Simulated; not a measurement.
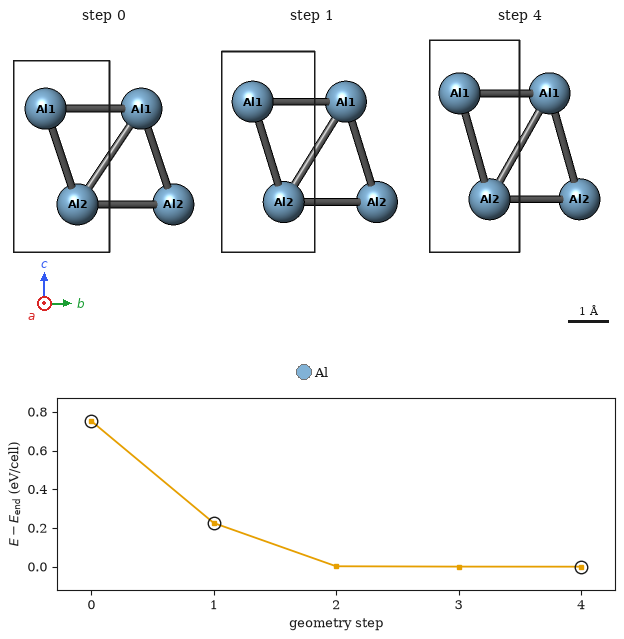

Frames of a relaxation of a crystal of Al (set up in P6_3/mmc) (coarse preliminary run), marked on the history of the run. Style: ball-and-stick. Shown: the cell of the calculation, repeated 1 × 2 × 1 with one cell outlined, along the a axis.

Case: as before, with the keys of group occ set back to the reference's.

Theory: DFT PBE, scalar-relativistic, plane waves, PAW.

Input
```yaml
crystal:
  lattice:
    - [2.8124553515, 0.0, 0.0]
    - [-1.4062276757, 2.4356577814, 0.0]
    - [0.0, 0.0, 4.86685]
  atoms:
    - { symbol: Al, position: [0.6666666667, 0.3333333333, 0.75] }
    - { symbol: Al, position: [0.3333333333, 0.6666666667, 0.25] }
basis:
  ecutwfc: 420
kpoints:
  mp_grid: { grid: [3, 3, 1] }
hamiltonian:
  xc: pbe
  dispersion: none
scf:
  occupations: { method: gaussian, width: 0.1 }
  max_iter: 82
output:
  forces: true
  stress: true
  eigenvalues: true
relax:
  adjacent_minimum: "off"
  f_tol: 0.006
  max_steps: 5
  cell: {}
```

Command:
```bash
dft run input.yaml --threads 1 --pin off --max-ram 1331MiB --backend cpu --events-out ev --progress --plain --runs-dir out
```

What happens along the run?

The relaxation stopped without meeting its thresholds, so the last structure isn't shown to be converged. It used up its limit of 5 steps. The energy falls by 0.752 eV per cell of the calculation in 4 geometry steps. All forces vanish by symmetry, so only the cell relaxes. Pressure: −2.99 GPa at the start and −0.08 GPa at the end. The atoms keep their places relative to the cell (all moves are under 0.005 Å). The drawn cell changes as follows: a = b 2.812 → 2.638 Å (−6.2 %), c 4.867 → 5.387 Å (+10.7 %); the volume changes by −2.6 %. Among the contacts that change: Al1–Al1 2.812 → 2.638 Å, Al1–Al2 2.925 → 3.094 Å. The space group stays P6_3/mmc (No. 194). The run took about 2.8 core-seconds on a shared host. From step 0 to 1: volume −0.9 %, energy −0.527 eV per cell of the calculation. From step 1 to 4: volume −1.8 %, energy −0.226 eV per cell of the calculation.

Limits of the set-up: the k-point mesh may be coarse for a cell with partly filled bands.
